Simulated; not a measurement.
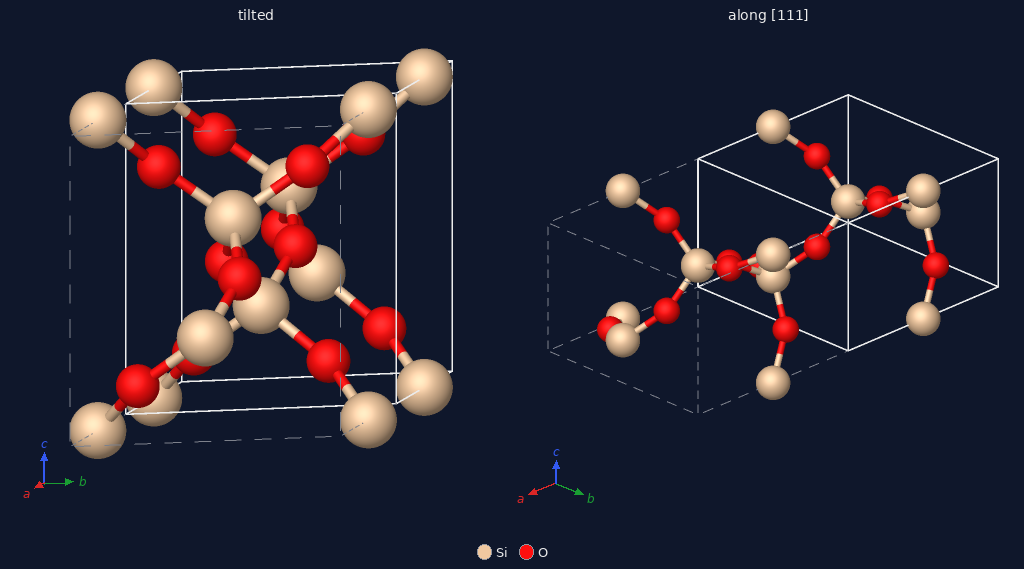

The crystal in a ball-and-stick representation, seen slightly off an axis and along [111]. A 2×1×1 array of cells is drawn; the conventional unit cell has the solid edges. Cell: a = 5.105 Å, b = 5.105 Å, c = 5.585 Å, α = 90.00°, β = 90.00°, γ = 120.00°.

In words:

Formula: SiO₂. The atoms follow space group P6_422 (No. 181); the Bravais lattice is primitive hexagonal. Atoms per cell: 9 (3 Si, 6 O). Around each Si lie four O in a tetrahedral arrangement at about 1.6 Å. About every O there are two Si in a bent arrangement at about 1.6 Å. The bonds build a three-dimensional framework.

The model was built from a structure listed in the Materials Project. Earlier steps of the study, as a rule a relaxation of our own, may have changed the cell and positions, so they can lie some per cent off the listed ones. It went into a calculation with the program.

A run of the PBE single point behind this (36 atoms in its input) took 2 s of wall time on 4 threads of Intel Xeon Platinum 8559C (Emerald Rapids), with a peak memory of 0.97 GiB. The host was shared with other jobs. The program was a development build.
